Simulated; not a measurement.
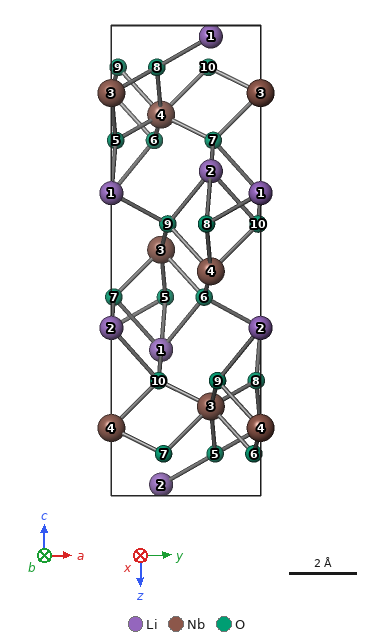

Solid LiNbO₃ (R-3): the cell is strained equally along x and y and separately along z, with the atoms kept at their fractional coordinates. x, y and z are the Cartesian axes of the input. The picture shows the reference cell. The picture is a ball-and-stick view of the conventional cell (3 times the calculation's cell), repeated 1 × 1 × 1 with one cell outlined, seen along the b axis. Lengths and directions refer to the drawn axes.

Method: DFT r2SCAN, scalar-relativistic, plane waves, PAW. Settings: plane-wave cutoff 500 eV; k-point mesh 6 × 6 × 6; occupations gaussian; smearing width 0.05 eV; no spin polarisation. Energies (free energies at the smearing named) are counted from the relaxed crystal.

Input file:
```yaml
crystal:
  lattice:
    - [2.6045051327, 1.5037117395, 4.7386527503]
    - [-2.6045051327, 1.5037117395, 4.7386527503]
    - [0.0, -3.007423479, 4.7386527502]
  atoms:
    - { symbol: Li, position: [0.3566782554, 0.3566782554, 0.3566782554] }
    - { symbol: Li, position: [0.6433217446, 0.6433217446, 0.6433217446] }
    - { symbol: Nb, position: [0.1437774303, 0.1437774303, 0.1437774303] }
    - { symbol: Nb, position: [0.8562225697, 0.8562225697, 0.8562225697] }
    - { symbol: O, position: [0.5616877587, 0.9560357502, 0.2155917225] }
    - { symbol: O, position: [0.2155917225, 0.5616877587, 0.9560357502] }
    - { symbol: O, position: [0.9560357502, 0.2155917225, 0.5616877587] }
    - { symbol: O, position: [0.4383122413, 0.0439642498, 0.7844082775] }
    - { symbol: O, position: [0.7844082775, 0.4383122413, 0.0439642498] }
    - { symbol: O, position: [0.0439642498, 0.7844082775, 0.4383122413] }
basis:
  ecutwfc: 500
kpoints:
  mp_grid: { grid: [6, 6, 6] }
hamiltonian:
  xc: r2scan
scf:
  occupations: { method: gaussian, width: 0.05 }
output:
  forces: true
  stress: true
  eigenvalues: true
```

Launched with:
```bash
dft run input.yaml --threads 2 --pin off --max-ram 5120MiB --backend cpu --events-out ev --progress --plain --runs-dir out
```

Predict the energy profile on a grid with rows −0.050, −0.025, 0.000, 0.025, 0.050 and columns −0.050, −0.025, 0.000, 0.025, 0.050 (strain along x and y; strain along z).

Answer. Rows: strain along x and y; columns: strain along z; values in meV/atom.

```csv
,−0.050,−0.025,0.000,0.025,0.050
−0.050,186.5,141.4,110.7,93.0,87.1
−0.025,73.0,42.9,26.0,21.0,26.7
0.000,23.6,5.7,0.0,5.3,20.4
0.025,27.6,19.7,23.1,36.6,59.2
0.050,76.0,76.3,86.9,106.9,135.3
```

In pairs of (strain along x and y; strain along z): the lowest computed point lies at (0.000, 0.000) (0.0 meV/atom), the highest at (−0.050, −0.050) (186.5 meV/atom). The valley is tilted: raising the in-plane strain is made harder by raising the strain along z (cross term 0.41 of the geometric mean of the two curvatures). Over the ranges scanned the energy rises more along the first axis, the in-plane strain. The pressure runs from −21.7 GPa at (0.050, 0.050) to 43.0 GPa at (−0.050, −0.050).

Timing: 25 of the runs behind this (r2SCAN single point; inputs of 10 atoms) took 7.2 to 9.7 s of wall time each (median 7.7 s), on 2 threads of AMD EPYC 7R43 (Zen 3). The hosts were shared with other jobs. The program was a development build.
